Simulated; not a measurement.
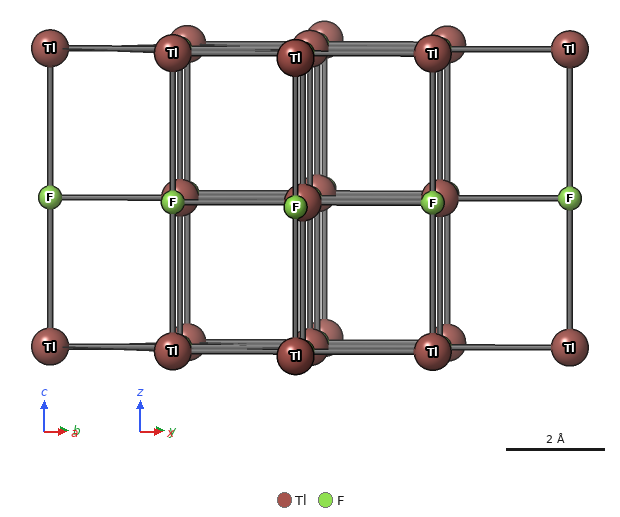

Energy scan for a crystal of TlF (I4/mmm), in which F2 (one in each cell of 2 atoms) is moved over the plane of the Cartesian directions [1 1 0] and z, all else fixed. The picture shows the reference cell. A ball-and-stick model of the conventional cell (2 times the calculation's cell), repeated 2 × 2 × 1 with one cell outlined, seen nearly along the normal of the scanned plane. Lengths and directions refer to the drawn axes.

All numbers below come from DFT r2SCAN, scalar-relativistic, plane waves, PAW. Settings: plane-wave cutoff 500 eV; k-point mesh 10 × 10 × 10; occupations gaussian; smearing width 0.05 eV; no spin polarisation. Energies (free energies at the smearing named) are counted from the cell as listed in its source, which wasn't relaxed.

```
CELL_PARAMETERS angstrom
-1.88550 1.88550 3.05750
1.88550 -1.88550 3.05750
1.88550 1.88550 -3.05750
ATOMIC_POSITIONS crystal
Tl 0.00000 0.00000 0.00000
F 0.50000 0.50000 0.00000
```

What energies does the calculation give on a grid with rows −0.450, −0.225, 0.000, 0.225, 0.450 and columns −0.450, −0.225, 0.000, 0.225, 0.450 (displacement along [1 1 0] (Å); displacement along z (Å))?

Rows: displacement along [1 1 0] (Å); columns: displacement along z (Å); values in meV/cell.

|  | −0.450 | −0.225 | 0.000 | 0.225 | 0.450 |
| --- | --- | --- | --- | --- | --- |
| −0.450 | 117.4 | 143.1 | 158.0 | 143.1 | 117.4 |
| −0.225 | −1.6 | 12.4 | 22.6 | 12.4 | −1.6 |
| 0.000 | −24.3 | −10.3 | 0.0 | −10.3 | −24.3 |
| 0.225 | −1.6 | 12.4 | 22.6 | 12.4 | −1.6 |
| 0.450 | 117.4 | 143.1 | 158.0 | 143.1 | 117.4 |

In pairs of (displacement along [1 1 0] (Å); displacement along z (Å)): the lowest computed points lie at (0.000, −0.450), (0.000, 0.450) (−24.3 meV/cell), the highest at (−0.450, 0.000), (0.450, 0.000) (158.0 meV/cell). It lies on the edge of the grid, so the true minimum may be outside the range scanned.

Timing: 9 of the runs behind this (r2SCAN single point; inputs of 2 atoms) took 10 to 45 s of wall time each (median 21 s), on one thread of Arm Neoverse V1. Launch command: `dft run input.yaml --threads 1 --pin off --max-ram 2560MiB --backend cpu --events-out ev --progress --plain --runs-dir out`. The hosts were shared, and the program was a development build.
